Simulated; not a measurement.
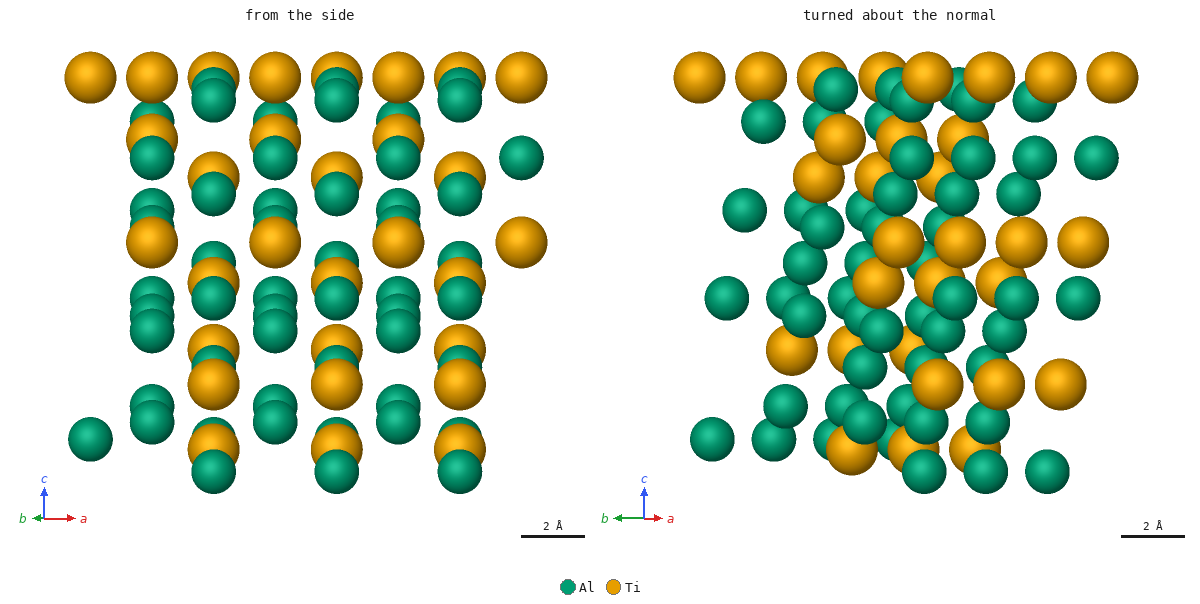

A spheres-only picture of a periodic slab, seen from the side and turned about the normal. The surface normal points up in side views; the vacuum is left out. 3×1 cells are drawn in the plane, with atoms at the edges repeated.

The cell holds 8 Ti, 16 Al. The slab was cut from bulk TiAl2 (Cmmm).

> Give the thickness from the bottom atom to the top atom.

About 13 Å from the lowest to the highest atom.

> Give the Miller indices of the face.

(0 2 1).

Computed with an electronic-structure code, DFT PBE, scalar-relativistic, plane waves, PAW. Settings: wavefunction cutoff 420 eV, a 9×5×1 sampling of the Brillouin zone, Gaussian smearing of 0.1 eV, no spin polarisation.

> Predict the work functions of both surfaces.

3.47 eV at the top and 4.22 eV at the bottom.

The initial geometry was a structure based on an entry of the Crystallography Open Database, from which, or from its relaxed cell, a slab was cut. The atoms were relaxed in a fixed cell with DFT PBE, scalar-relativistic, plane waves, PAW.

The PBE relaxation behind this (24 atoms in its input) needed 3.1 min of wall time on 2 threads of AMD EPYC 9R45 (Zen 5), with a peak memory of 2.1 GiB. Command: `dft run input.yaml --threads 2 --pin off --max-ram 5120MiB --backend cpu --events-out ev --progress --plain --runs-dir out`. The host was shared, and the program was a development build.
